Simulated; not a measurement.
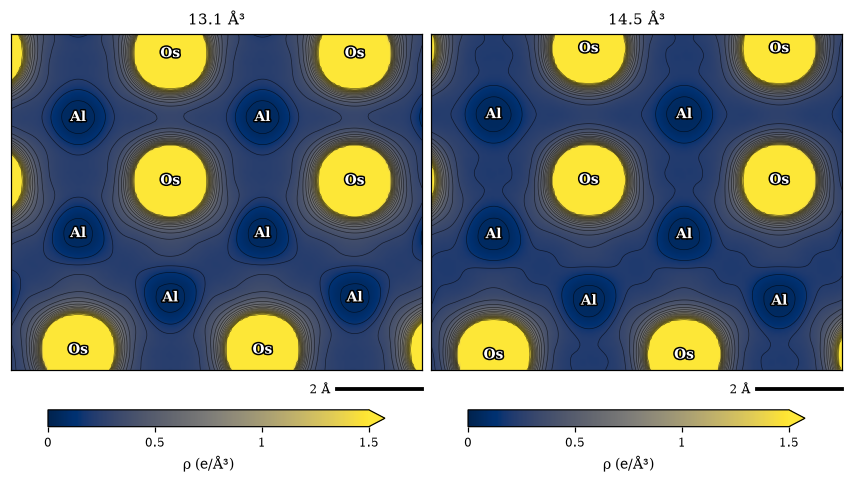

Al3Os2. The valence electron density of cells scaled evenly to different volumes (given per atom above each panel), on the (001) plane of each (indices in the axes of the cell below), at one length scale and on one colour scale.

A structure from a database of computed crystals, not necessarily the ambient phase.

Theory: Kohn-Sham DFT of a periodic cell, PBE, built-in PAW.

The largest cell:

```
CELL_PARAMETERS angstrom
-3.16944 3.16944 0.00000
1.58472 -1.58472 7.20912
0.00000 3.16944 0.00000
ATOMIC_POSITIONS crystal
Os 0.60736 0.21471 0.00000
Os 0.39264 0.78529 0.00000
Al 0.80423 0.60846 0.00000
Al 0.19577 0.39154 0.00000
Al 0.00000 0.00000 0.00000
```

| volume (Å³/atom) | Al–Os contact in the plane (Å) | ρ at its midpoint (e/Å³) | pressure (GPa) | 
| --- | --- | --- | --- |
| 13.12 | 2.495 | 0.491 | 14.9 | 
| 13.94 | 2.545 | ? | ? | 
| 14.48 | 2.578 | 0.431 | −7.0 | 

### Estimate the missing row, and compare with the calculation.

Over the known rows ln ρ falls by 1.57 per Å of Al–Os distance (the line through the two), which gives 0.454 e/Å³ at 2.545 Å; the calculation gives 0.453 e/Å³. For the pressure, a straight line in volume between the neighbouring rows gives 1.7 GPa; the calculation gives 0.4, lower because pressure rises ever faster on compression.

Cost: 3 timed runs behind this (PBE single point; inputs of 5 atoms) took 6.4 to 7.4 s of wall time each, on 2 threads of AMD EPYC 7B13 (Zen 3). Launch command: `dft run input.yaml --threads 2 --pin off --max-ram 5120MiB --backend cpu --events-out ev --progress --plain --runs-dir out`. The hosts were shared, so the times are rough. The program was a development build.
